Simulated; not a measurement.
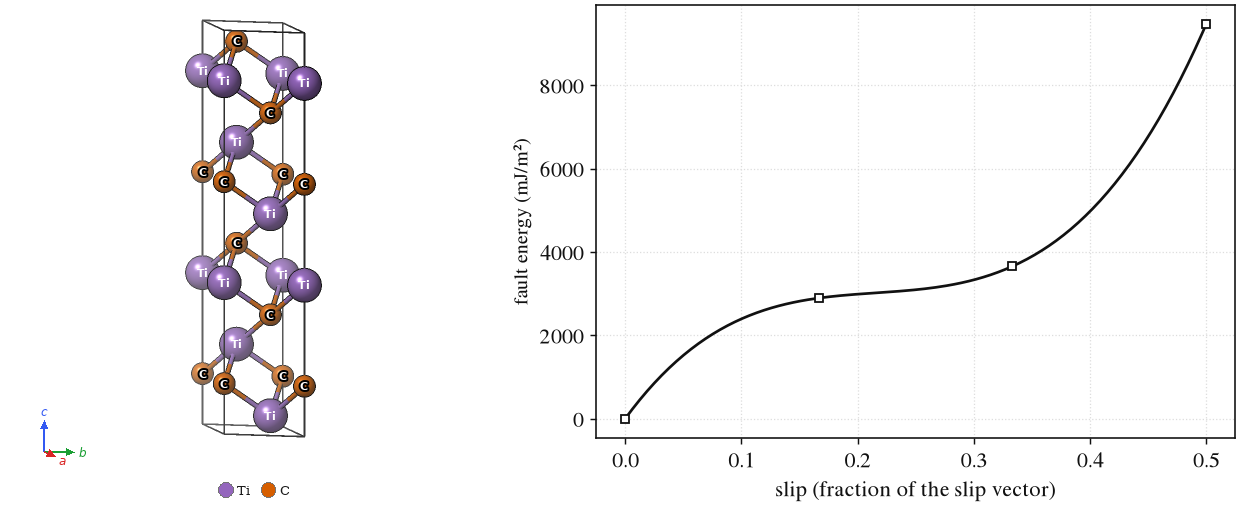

Plotted: fault energy against slip for TiC, space group Fm-3m (No. 225). The cell is drawn beside the plot.

Starting cell:
```xyz
12
Lattice="2.1467 -2.1467 0.0000 2.1467 0.0000 -2.1467 8.5867 8.5867 8.5867" Properties=species:S:1:pos:R:3 pbc="T T T"
Ti    5.3667    1.0733    3.2200
Ti    3.2200    1.0733    1.0733
Ti    7.5134    3.2200    3.2200
Ti   11.8068    5.3667    5.3667
Ti    7.5134    5.3667    5.3667
Ti    3.2200   -1.0733   -1.0733
C     5.3667    1.0733    1.0733
C     1.0733    1.0733    1.0733
C     5.3667    3.2200    3.2200
C     9.6601    5.3667    5.3667
C     9.6601    3.2200    3.2200
C     9.6601    7.5134    7.5134
```

Computed with an electronic-structure code: rigid slide of a crystal across a plane by tilting cell vector c, one fault a cell, unrelaxed, by plane-wave density functional theory with PAW datasets, free energies less that of the undisturbed cell; scalar-relativistic. Level: PBEsol, no spin polarisation.

- wave cutoff: 420 eV
- k mesh: 22×22×4
- occupations: Gaussian
- smearing width: 0.15 eV
- k shift: (0, 0, 0) (mesh steps)
- start: relaxed
- height of the cut: 0 (fraction of cell vector c)
- slip vector: (1, 1) (multiples of cell vectors a and b)

From this curve and the settings, what does the calculation give for the shear traction at the same points?

The shear traction goes from 0 GPa at slip 0.0000 to 183 GPa at 0.5000, not monotonically.

```csv
slip (fraction of the slip vector),shear traction (GPa)
0.0000,0
0.1667,34
0.3333,0
0.5000,183
```

Caveats: atoms far too close at some points of the scan.

Run times: 4 of the runs behind this (PBEsol single point; inputs of 12 atoms) took 38 s to 3.8 min of wall time each, on 2 threads of Intel Xeon Platinum 8375C (Ice Lake). Launch command: `dft run input.yaml --threads 2 --pin off --max-ram 5120MiB --backend cpu --events-out ev --progress --plain --runs-dir out`. The hosts were shared with other jobs. The program was a development build.
